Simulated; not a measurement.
The calculation's input:

```
crystal:
  lattice:
    - [0.0, 4.8982024416, 4.8982024416]
    - [4.8982024416, 0.0, 4.8982024416]
    - [4.8982024416, 4.8982024416, 0.0]
  atoms:
    - { symbol: K, position: [0.75, 0.75, 0.75] }
    - { symbol: K, position: [0.25, 0.25, 0.25] }
    - { symbol: Ta, position: [0.0, 0.0, 0.0] }
    - { symbol: Cl, position: [0.7559755632, 0.2440244368, 0.7559755632] }
    - { symbol: Cl, position: [0.7559755632, 0.2440244368, 0.2440244368] }
    - { symbol: Cl, position: [0.2440244368, 0.7559755632, 0.2440244368] }
    - { symbol: Cl, position: [0.2440244368, 0.7559755632, 0.7559755632] }
    - { symbol: Cl, position: [0.7559755632, 0.7559755632, 0.2440244368] }
    - { symbol: Cl, position: [0.2440244368, 0.2440244368, 0.7559755632] }
basis:
  ecutwfc: 420
kpoints:
  mp_grid: { grid: [6, 6, 6] }
  band_path:
    path:
      - [[0.0, 0.0, 0.0], [0.5, 0.0, 0.5], [0.625, 0.25, 0.625]]
      - [[0.375, 0.375, 0.75], [0.0, 0.0, 0.0], [0.5, 0.5, 0.5], [0.5, 0.25, 0.75], [0.5, 0.0, 0.5]]
    npoints: 14
hamiltonian:
  xc: pbesol
scf:
  occupations: { method: gaussian, width: 0.1 }
  n_extra_bands: 22
output:
  forces: true
  stress: true
  eigenvalues: true
  populations: true
  dos: { projected: true, de: 0.02, nscf_kmesh: { grid: [9, 9, 9] } }
  bader: true
  write_density: true
  write_potential: true
  elf: true
  volumetric_format: npy
```

Launched as:

```sh
dft run input.yaml --threads 4 --pin off --max-ram 10240MiB --backend cpu --events-out ev --progress --plain --runs-dir out
```

Below, planes, directions and counts refer to the conventional cell (a = 9.80 Å, b = 9.80 Å, c = 9.80 Å, α = 90.00°, β = 90.00°, γ = 90.00°).

Space group Fm-3m; computed without spin polarisation.

The calculation used DFT PBEsol, scalar-relativistic, plane waves, PAW.

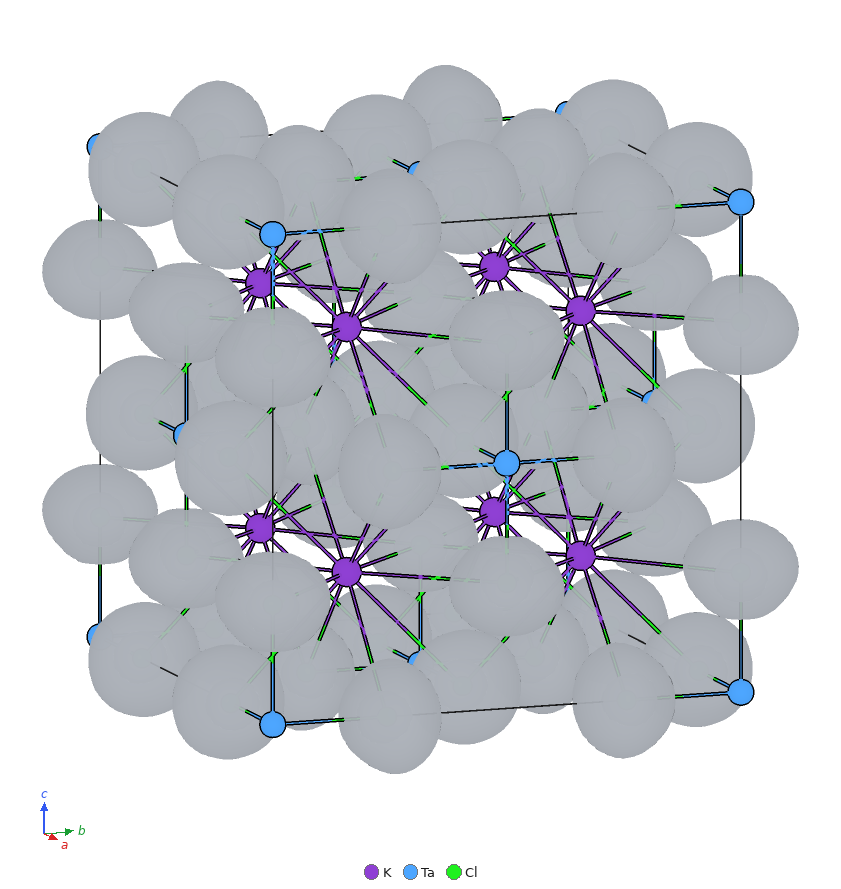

K₂TaCl₆. Isosurface of the electron localisation function at 0.8 (grey), seen slightly off an axis. Only the valence region is drawn (cores and ρ < 0.01 e/Å³ removed). Sticks mark near contacts.

In a PAW calculation such maps are meaningful between the atoms, not at the nuclei.

**Identify the bonds, lone pairs and shells in this picture.**

The ELF exceeds this value in 24 regions wrapped around Cl (the valence shell of each), counted in one cell of 36 atoms. Any copies at cell faces, edges or corners count once. Profiles from the grid: Ta–Cl (2.39 Å): the ELF peaks at about 0.85 in the valence shell of Cl, 0.7 Å from its nucleus, and is about 0.35 at the midpoint. K–Cl (3.46 Å): the ELF is about 0.05 at the midpoint (no localised pair shows between them).

Run time: the PBEsol single point behind this (9 atoms in its input) took 48 s of wall time on 4 threads of Arm Neoverse N1, with a peak memory of 1 GiB. The host was shared, so the time is rough. The program was a development build.
